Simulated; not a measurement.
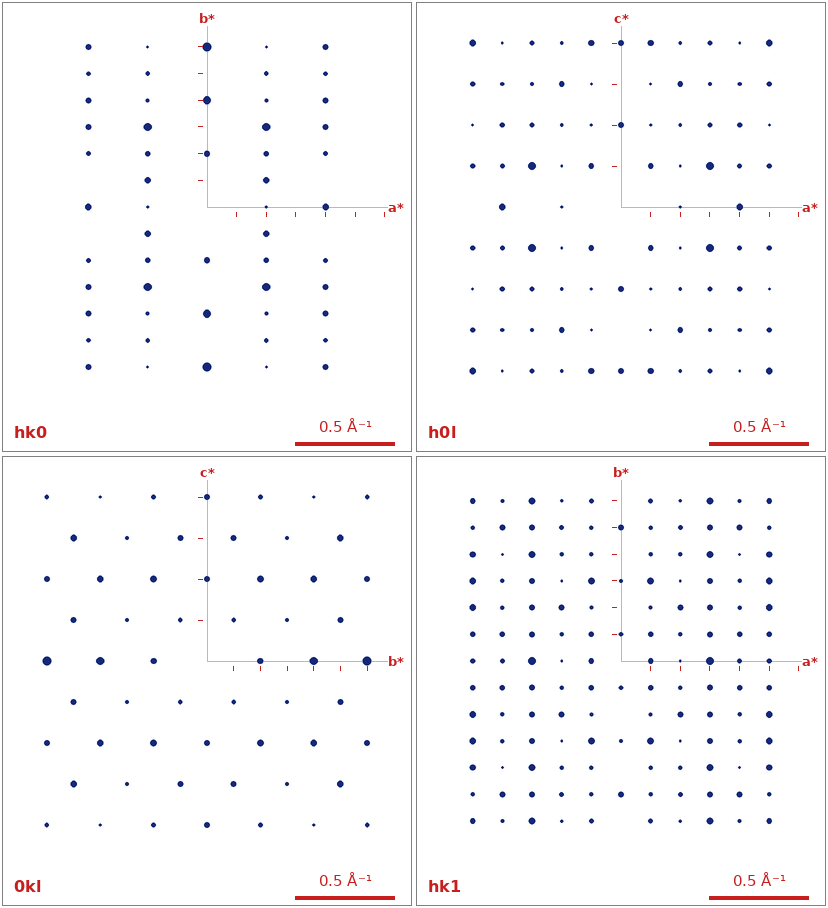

Four undistorted layers of reciprocal space, calculated for a single crystal (neutrons, kinematic |F|², B = 0.5 Å²). Tick marks count the reciprocal lattice steps of the conventional cell along each axis.

What cell do the layers give?

a* = 0.151, b* = 0.135, c* = 0.208 Å⁻¹; the cell is orthorhombic with a = 6.64 Å, b = 7.38 Å, c = 4.80 Å.

List the systematic absences.

Reflections are present only under these conditions. hkl: no condition; hk0: h = 2n; h0l: no condition; 0kl: k + l = 2n; h00: h = 2n; 0k0: k = 2n; 00l: l = 2n. The lattice is primitive (P). A few very weak reflections are below the display threshold.

Which space groups fit?

The intensities have Laue symmetry mmm (the hk0 layer shows 2mm, hk1 shows 2mm). With these conditions the candidates are Pn2_1a (No. 33), Pnma (No. 62) (symbols for these axes; some are non-standard settings). Diffraction geometry alone does not choose among them; the structure has Pnma. The compound is Al3Ni. Structure: the geometry relaxed with the program, DFT PBE, scalar-relativistic, plane waves, PAW.

Time and hardware: a run of the PBE cell relaxation behind this (16 atoms in its input) took 3 min on 4 threads of Intel Xeon Platinum 8259CL (Skylake/Cascade Lake), with a peak memory of 1.4 GiB. The host was shared, and the program was a development build.
